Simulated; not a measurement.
This input was run:

```yaml
crystal:
  lattice:
    - [5.26, 0.0, 0.0]
    - [0.0, 5.068, 0.0]
    - [0.0, 0.0, 5.077]
  atoms:
    - { symbol: Zr, position: [0.53, 0.733, 0.25] }
    - { symbol: Zr, position: [0.47, 0.267, 0.75] }
    - { symbol: Zr, position: [0.03, 0.267, 0.25] }
    - { symbol: Zr, position: [0.97, 0.733, 0.75] }
    - { symbol: O, position: [0.729, 0.463, 0.5] }
    - { symbol: O, position: [0.271, 0.537, 0.0] }
    - { symbol: O, position: [0.229, 0.537, 0.5] }
    - { symbol: O, position: [0.771, 0.463, 0.0] }
    - { symbol: O, position: [0.861, 0.932, 0.394] }
    - { symbol: O, position: [0.139, 0.068, 0.894] }
    - { symbol: O, position: [0.361, 0.068, 0.394] }
    - { symbol: O, position: [0.639, 0.932, 0.894] }
hamiltonian:
  xc: pbe
  pseudopotentials: { kind: paw }
kpoints:
  mp_grid: { grid: [4, 4, 4] }
  band_path:
    path:
      - [[0.0, 0.0, 0.0], [0.0, 0.5, 0.0], [0.0, 0.5, 0.5], [0.0, 0.0, 0.5], [0.0, 0.0, 0.0], [0.5, 0.0, 0.0], [0.5, 0.5, 0.0], [0.5, 0.5, 0.5], [0.5, 0.0, 0.5], [0.5, 0.0, 0.0]]
      - [[0.0, 0.0, 0.5], [0.5, 0.0, 0.5]]
      - [[0.5, 0.5, 0.0], [0.0, 0.5, 0.0]]
      - [[0.0, 0.5, 0.5], [0.5, 0.5, 0.5]]
    npoints: 10
scf:
  occupations: { method: fermi_dirac, width: 0.05 }
  n_extra_bands: 30
output:
  forces: true
  stress: true
  eigenvalues: true
  fatbands: true
  write_density: true
  write_potential: true
  elf: true
  volumetric_format: npy
```

System: ZrO$_{2}$, space group Pca2_1 (No. 29), 12 atoms in the cell.

Method: PBE, built-in PAW, no spin polarisation, no spin-orbit coupling, 4×4×4 k mesh, 420 eV cutoff, Fermi-Dirac smearing of 0.05 eV.

What does the calculation give for the electronic structure? The path is Γ–X–S–Y–Γ–Z–U–R–T–Z|Y–T|U–X|S–R.

The bands leave a gap. The gap along this path is 3.88 eV and indirect, from the valence-band top at Γ to the conduction-band bottom at X; the smallest direct gap is 4.00 eV, between U and X. At S the lowest conduction band lies only 0.10 eV higher. The top valence level at Γ is a single band, not degenerate (spin aside). The next level lies only 0.14 eV lower. The top valence band spans 0.8 eV and the lowest conduction band 0.7 eV. The direct gaps are 4.92 eV at R, 4.32 eV at Y and 4.01 eV at X.

LDA, GGA and most meta-GGA functionals understate gaps. The cell is at 6 GPa in this functional. The usual form of ZrO2 is monoclinic. In reduced coordinates of the cell that was run, X is (0, 0.5, 0), S is (0, 0.5, 0.5), Y is (0, 0, 0.5), Z is (0.5, 0, 0), U is (0.5, 0.5, 0), R is (0.5, 0.5, 0.5) and T is (0.5, 0, 0.5).

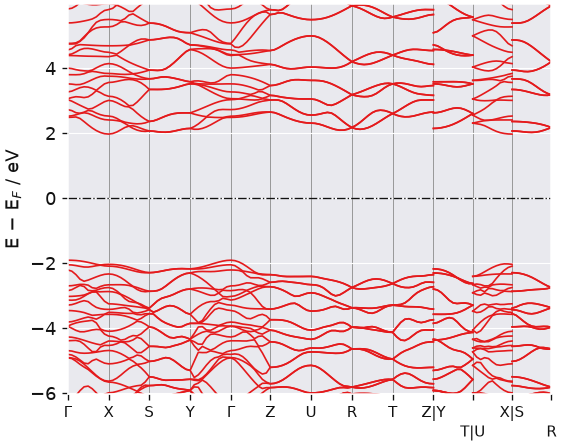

Band structure. Energies are counted from the Fermi level.

Cost: a run of the PBE band structure behind this (12 atoms in its input) needed 60 s on 4 threads of Arm Neoverse V1, with a peak memory of 1 GiB. Command: `dft run input.yaml --threads 4 --pin off --max-ram 11264MiB --backend cpu --events-out ev --progress --plain --runs-dir out`. The host was shared, and the program was a development build.
